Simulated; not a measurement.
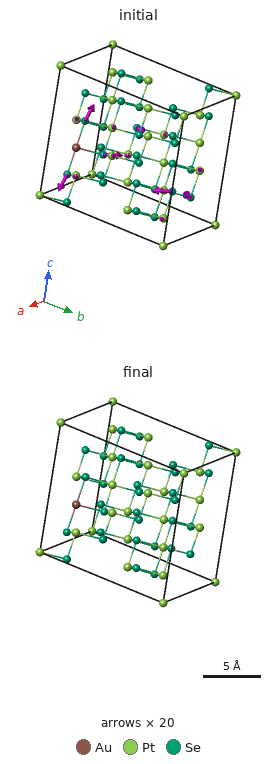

The structure of a defect cell of composition Pt$_{15}$AuSe$_{32}$ before (top) and after (bottom) a relaxation, at one scale. The purple arrows give the displacements, 20 times their true length.

A ball-and-stick model of the cell of the calculation, seen slightly off an axis.

Case: Au on a Pt site (a), charge +0, atoms relaxed at the host's cell.

Computed with an electronic-structure code, DFT PBE, scalar-relativistic, plane waves, PAW. (plane-wave cutoff 420 eV; k-point mesh 2 × 2 × 2; occupations gaussian; smearing width 0.01 eV; mesh shifted by (0.5, 0.5, 0.5); collinear spin; atoms relaxed in a fixed cell; force threshold 0.025 eV/Å; at most 45 steps)

Q: What changed between the two?

A: The run was cut off at its time limit before it had confirmed the relaxation, so the last structure need not be the relaxed one. Over 2 geometry steps the energy falls by 0.211 eV per cell of the calculation. Largest force component: 0.75 eV/Å at the start, 0.071 eV/Å at the end. The largest moves, 0.091 Å, are those of Se atoms. Largest moves by element: Se 0.091 Å, Pt 0.020 Å. Au stays in place. The cell stays as it was. Among the contacts that change: Au–Se 2.530 → 2.618 Å, Pt–Se 2.530 → 2.520 Å. Among the angles between lasting bonds that change: Se–Pt–Se 84.3° → 87.6°, Se–Pt–Se 84.3° → 87.4°, Se–Pt–Se 95.7° → 93.5°. The program noted that the starting moments weren't kept. Cost: 17 min on 4 threads of Arm Neoverse V2, on a shared host, peak memory 7.2 GiB.
